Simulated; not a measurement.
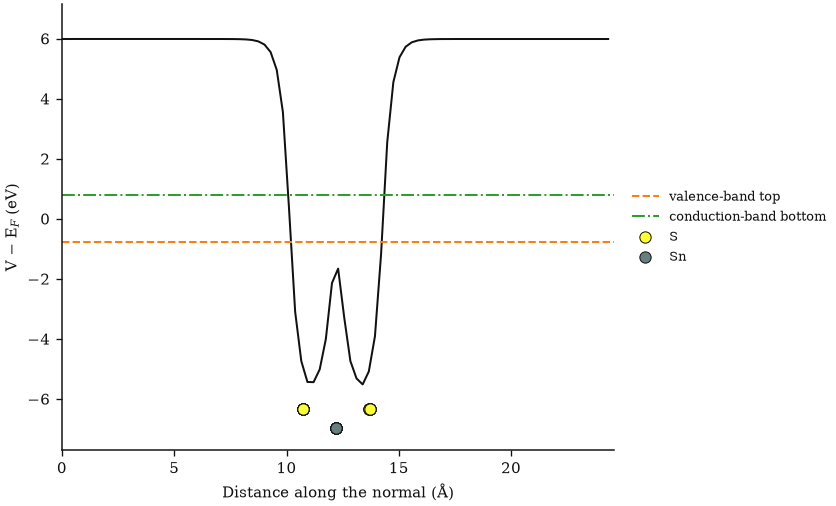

Plane-averaged electrostatic potential energy of an electron across the slab; circles at the bottom mark the heights of the atoms.

The material is a (001) slab cut from SnS2 (P-3m1), ended by S planes, 27 atoms in the cell, the slab at its places in the relaxed adsorbed structure.

Level of theory: DFT PBE+D3(BJ), scalar-relativistic, plane waves, PAW, no spin polarisation, 2×2×1 k mesh, 420 eV cutoff, Gaussian smearing of 0.05 eV.

### What are the ionisation potential and the electron affinity of the slab?

From the vacuum level at the right face the ionisation potential is 6.78 eV and the electron affinity 5.20 eV; the left face gives the same. The slab's gap, their difference before rounding, is 1.58 eV. The two vacuum levels agree, so the slab has no net dipole along its normal.

### How thick are slab and vacuum?

The outermost atoms are 3.0 Å apart, which leaves 21.6 Å of vacuum in a cell 24.6 Å high.

The PBE+D3(BJ) single point behind this (27 atoms in its input) took 23 s (wall time) on 4 threads of Intel Xeon Platinum 8488C (Sapphire Rapids), with a peak memory of 7.1 GiB. The host was shared, and the program was a development build.
